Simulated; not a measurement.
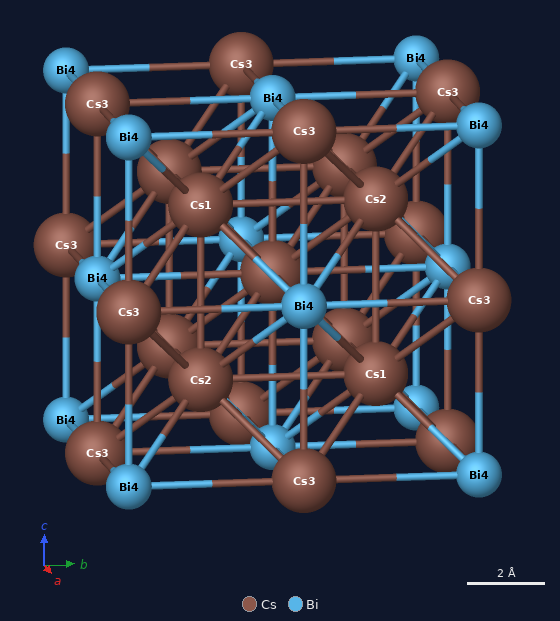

Reference structure: solid Cs₃Bi (built on the database structure type) at its r2SCAN-relaxed geometry. A ball-and-stick model of the conventional cell (4 times the calculation's cell), seen slightly off an axis. Lengths and directions refer to the drawn axes.

Theory: DFT, r2SCAN, plane waves, PAW. Settings: plane-wave cutoff 500 eV; k-point mesh 6 × 6 × 6; occupations fixed; no spin polarisation.

The variant: The cell is strained by −5.0 % along c and +3.6 % across it (volume +2.0 %). The atoms and the free axis were relaxed with r2SCAN under that strain, and this is a single point on that geometry.

Predict the response.

Answer. It costs 3.2 meV per atom. The pressure goes from 0.0 to −0.2 GPa. The principal stresses (compression positive) are 0.0 GPa along c and −0.3 GPa across it. All forces vanish by symmetry. The band gap goes from 0.81 to 0.65 eV. Some distances before and after: Cs–Cs 4.680 → 4.445 to 4.850 Å, Bi–Cs 4.680 → 4.445 to 4.850 Å, Cs–Cs 4.053 → 4.087 Å, Bi–Cs 4.053 → 4.087 Å. The space group (tolerance 0.01 Å) goes from Fm-3m (No. 225) to I4/mmm (No. 139).

Drawn alike, the variant:

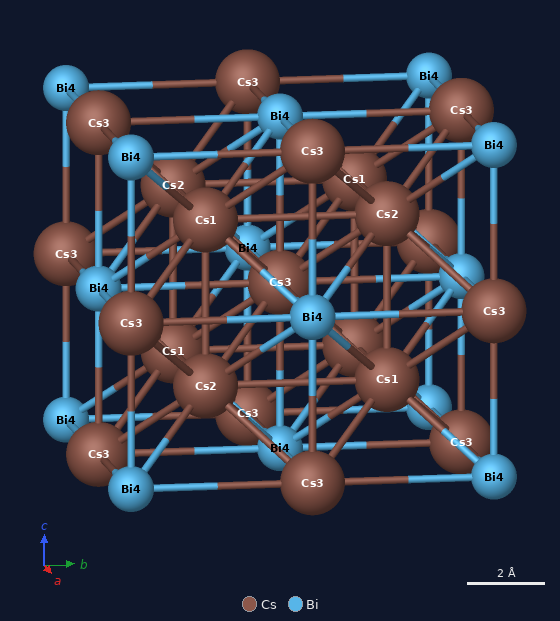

Cost: of two timed runs behind this (r2SCAN single point; inputs of 4 atoms), the shorter took 4.7 s of wall time and the longer 8.4 s, on 4 threads of Arm Neoverse V1. Launch command: `dft run input.yaml --threads 4 --pin off --max-ram 4608MiB --backend cpu --events-out ev --progress --plain --runs-dir out`. The hosts were shared, so the times are rough. The program was a development build.
